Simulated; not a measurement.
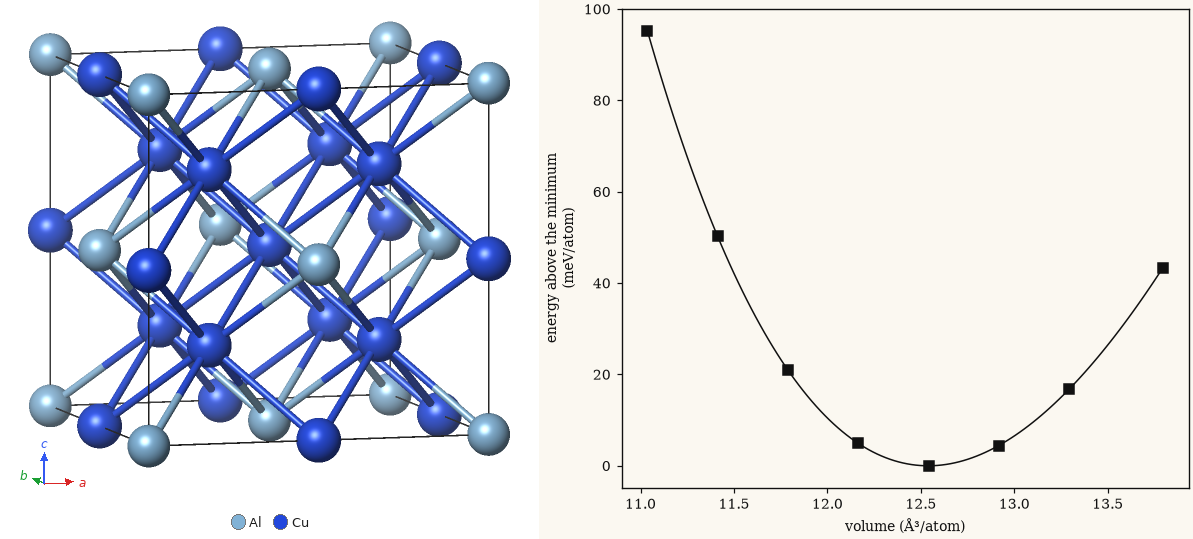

**Figure.** Energy above the minimum against volume for AlCu₃, space group Fm-3m (No. 225). The conventional cell is drawn beside the plot.

A third-order Birch–Murnaghan fit gives V0 = 12.54 Å³/atom, B0 = 133 GPa and B′ = 4.7. The energy above the minimum is 95.3 meV/atom at volume 11.036 Å³/atom and 43.3 meV/atom at 13.795 Å³/atom; the lowest computed point is at volume 12.541 Å³/atom (0.0 meV/atom), in a single well. The solid is metallic at every point.

Computed with an electronic-structure code: third-order Birch-Murnaghan fit to density functional energies at scaled volumes of the given relaxed cell, shape and atoms relaxed at each volume (as far as symmetry leaves them free); energies count from the fitted minimum; plane waves with PAW datasets, Γ-centred k mesh. Level: PBE, no spin polarisation.

| setting | value |
| --- | --- |
| wave cutoff | 420 eV |
| k mesh | 12×12×12 |
| occupations | Gaussian |
| smearing width | 0.1 eV |

Cell as given: a = 4.140 Å, b = 4.140 Å, c = 4.140 Å, α = 60.00°, β = 60.00°, γ = 60.00°; 4 atoms.

Timing: 8 of the runs behind this (inputs of 4 atoms) took 5.9 to 19 s of wall time each (median 6.4 s), on one thread of Intel Xeon 6975P-C (Granite Rapids) or Intel Xeon Platinum 8259CL (Skylake/Cascade Lake). The hosts were shared with other jobs. The program was a development build.
